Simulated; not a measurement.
A series of calculations on MgI₂

**1. Relaxation**

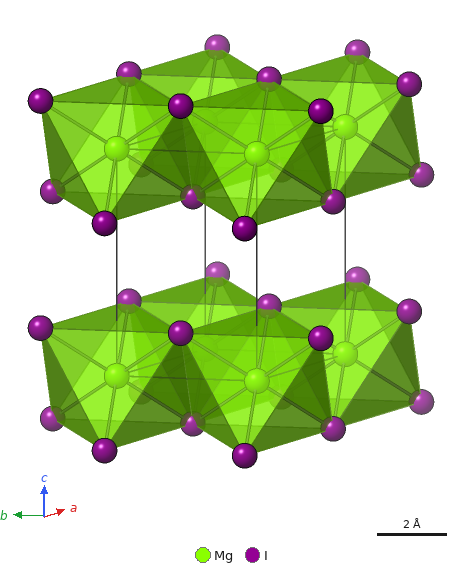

This is the input geometry for a relaxation of crystalline MgI2 (set up in P-3m1). A polyhedral model of the cell of the calculation, seen from a free direction.

Theory: DFT PBEsol, scalar-relativistic, plane waves, PAW.

Input
```yaml
crystal:
  lattice:
    - [4.1537001214, 0.0, 0.0]
    - [-2.0768500607, 3.5972098248, 0.0]
    - [0.0, 0.0, 6.862]
  atoms:
    - { symbol: Mg, position: [0.0, 0.0, 0.0] }
    - { symbol: I, position: [0.3333333333, 0.6666666667, 0.75763] }
    - { symbol: I, position: [0.6666666667, 0.3333333333, 0.24237] }
basis:
  ecutwfc: 420
kpoints:
  mp_grid: { grid: [6, 6, 4] }
hamiltonian:
  xc: pbesol
scf:
  occupations: { method: gaussian, width: 0.02 }
output:
  forces: true
  stress: true
  eigenvalues: true
relax:
  adjacent_minimum: "off"
  f_tol: 0.005
  max_steps: 80
  cell: { stress_tol: 0.05 }
```

Command:
```bash
dft run input.yaml --threads 1 --pin off --max-ram 2560MiB --backend cpu --events-out ev --progress --plain --runs-dir out
```

Where does the relaxation end?

Answer. Over 5 accepted moves (6 points after the start) the energy falls by 2.6 meV per cell of the calculation. The largest force component goes from 0.035 to 0.0013 eV/Å. The pressure goes from −0.18 to 0.00 GPa. The SCF was repeated once at an unchanged geometry on a basis and grid sized afresh for the cell, which shifted the energy by 0.1 meV per cell of the calculation at most. The largest moves relative to the cell, 0.034 Å, are those of I2 and I3. I2 goes along +c. Mg stays in place. The drawn cell changes as follows: a = b 4.154 → 4.131 Å (−0.6 %), c 6.862 → 7.024 Å (+2.4 %); the volume changes by +1.2 %. Some distances before and after: Mg1–I2 2.918 → 2.910 Å. The space group stays P-3m1 (No. 164). The run took 24 s on 1 thread of Arm Neoverse V2, on a shared host, peak memory 0.38 GiB.

The end point in the same view:

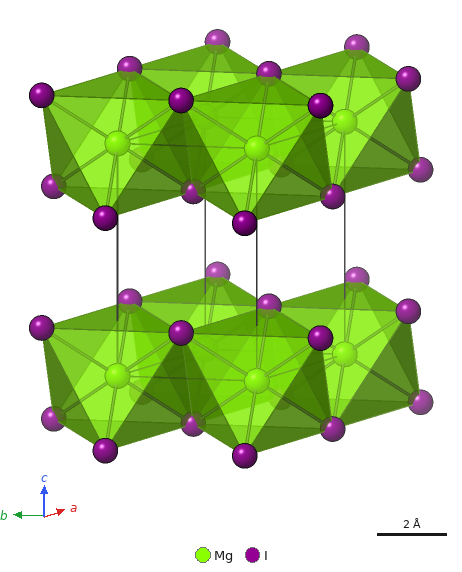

Limits of the set-up: layers or molecules are held without a dispersion correction, so any spacing between them is unreliable.

**2. A change**

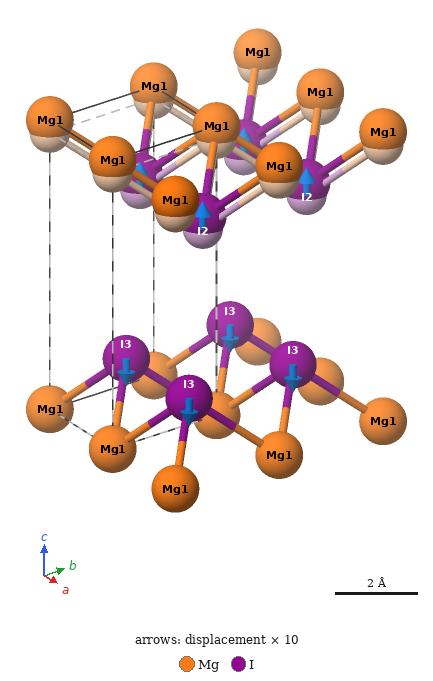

A crystal of MgI2 (set up in P-3m1), drawn pale, and a changed version of it, drawn solid. The blue arrows show how the atoms are displaced (without the part that the change of the cell carries along), magnified 10 times. A ball-and-stick model of the cell of the calculation, repeated 2 × 2 × 1 with one cell outlined, seen slightly off an axis.

Computed with DFT PBEsol, scalar-relativistic, plane waves, PAW. Settings: plane-wave cutoff 420 eV; k-point mesh 6 × 6 × 4; occupations gaussian; smearing width 0.02 eV; no spin polarisation.

**Describe the change and its computed effect.**

Strain along c alone, +4.5 %, is applied. The other axes are held and the atoms relaxed. The drawn cell changes as follows: a = b unchanged at 4.131 Å, c 7.024 → 7.340 Å (+4.5 %); the volume changes by +4.5 %. The largest moves relative to the cell, 0.071 Å, are those of I2 and I3. I2 goes along +c. Mg stays in place. The space group stays P-3m1 (No. 164). Energy change: +1.3 meV per atom.

Limits of the set-up: layers or molecules are held without a dispersion correction, so any spacing between them is unreliable.

**3. Scan**

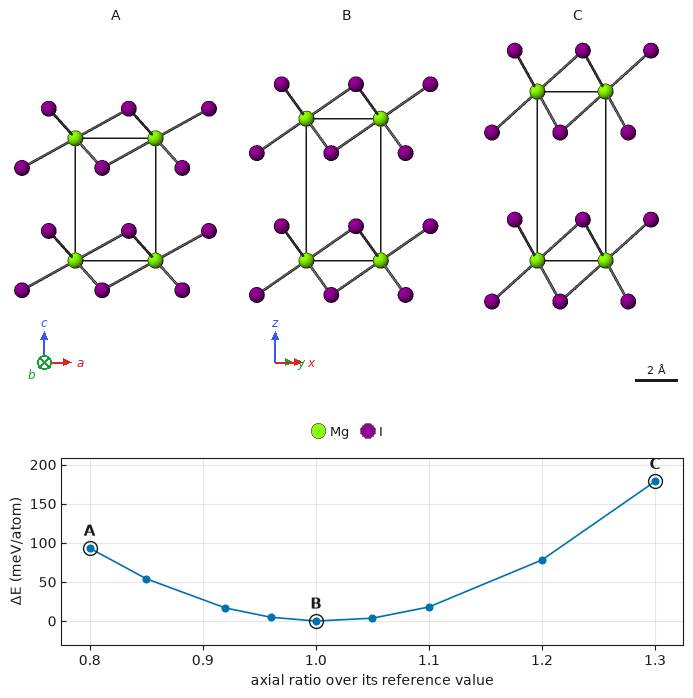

A scan of a crystal of MgI2 (P-3m1): the ratio of the cell's length along z to its lengths across, counted as 1 for the reference, is changed at fixed volume (a c/a path), with the atoms kept at their fractional coordinates. x, y and z are the Cartesian axes of the input. The lettered frames are marked on the plot. Style: ball-and-stick. Shown: the cell of the calculation, repeated 1 × 2 × 1 with one cell outlined, along the b axis.

Computed with an electronic-structure code, DFT PBE, scalar-relativistic, plane waves, PAW. Settings: plane-wave cutoff 420 eV; k-point mesh 6 × 6 × 4; occupations gaussian; smearing width 0.05 eV; no spin polarisation. Energies (free energies at the smearing named) are counted from the cell as listed in its source, which wasn't relaxed.

### Read off the main features of the energy profile.

The lowest computed point lies at the relative ratio 1.00 (0.0 meV/atom). The end points stand at 93.1 meV/atom (0.80) and 178.4 meV/atom (1.30). The unrelaxed reference is under a pressure of 1.3 GPa. The distortion keeps the space group P-3m1. At the relative ratio 1.30 the cell of the drawing goes a 4.154 → 3.806 Å, b 4.154 → 3.806 Å, c 6.862 → 8.174 Å.

Limits of the set-up: layers or molecules are held without a dispersion correction, so any spacing between them is unreliable.

**4. Energy map**

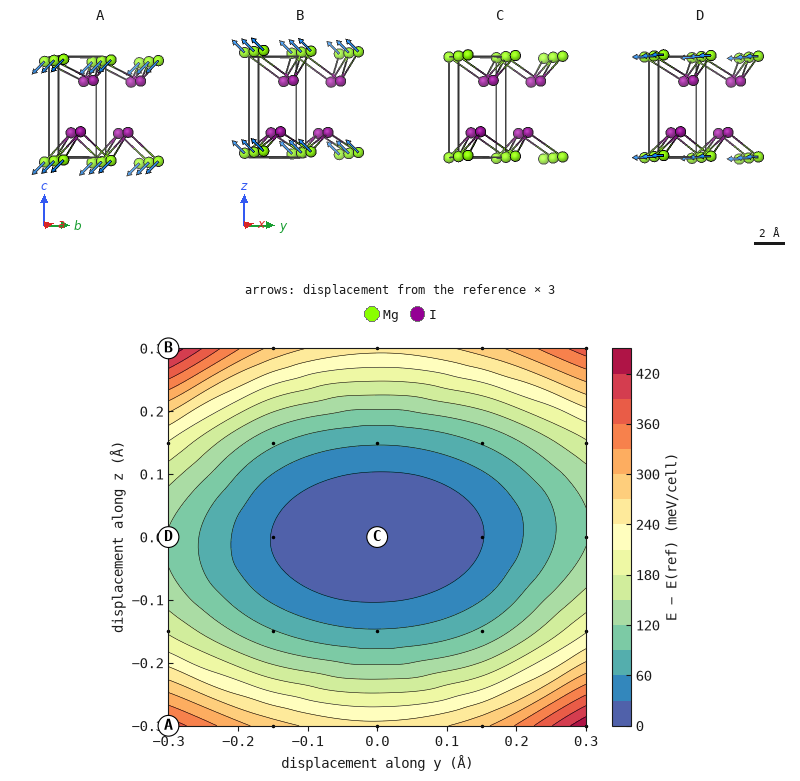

A scan of a crystal of MgI₂ (P-3m1): the Mg atom (one in each cell of 3 atoms) is moved over the plane of the Cartesian directions y and z, all else fixed. The map is interpolated between the computed points (dots). The lettered frames are marked on it. A ball-and-stick model of the cell of the calculation, repeated 2 × 2 × 1 with one cell outlined, seen nearly along the normal of the scanned plane. Blue arrows: displacements from the reference.

Computed with DFT PBE, scalar-relativistic, plane waves, PAW. Set-up: plane-wave cutoff 420 eV; k-point mesh 6 × 6 × 4; occupations gaussian; smearing width 0.05 eV; no spin polarisation. Energies (free energies at the smearing named) are counted from the cell as listed in its source, which wasn't relaxed.

Describe the energy landscape.

In pairs of (displacement along y (Å); displacement along z (Å)): the lowest computed point lies at (0.00, 0.00) (0 meV/cell), the highest at (−0.30, 0.30), (0.30, −0.30) (443 meV/cell).  Over the ranges scanned the energy rises more along the second axis, the displacement along z. The frames lie at A (−0.30, −0.30): 377 meV/cell, B (−0.30, 0.30): 443 meV/cell, C (0.00, 0.00): 0 meV/cell, D (−0.30, 0.00): 118 meV/cell.

The computed points:

Rows: displacement along y (Å); columns: displacement along z (Å); values in meV/cell.

```tsv
	−0.30	−0.15	0.00	0.15	0.30
−0.30	377	175	118	208	443
−0.15	284	92	29	96	292
0.00	249	63	0	63	249
0.15	292	96	29	92	284
0.30	443	208	118	175	377
```

Limits of the set-up: layers or molecules are held without a dispersion correction, so any spacing between them is unreliable.
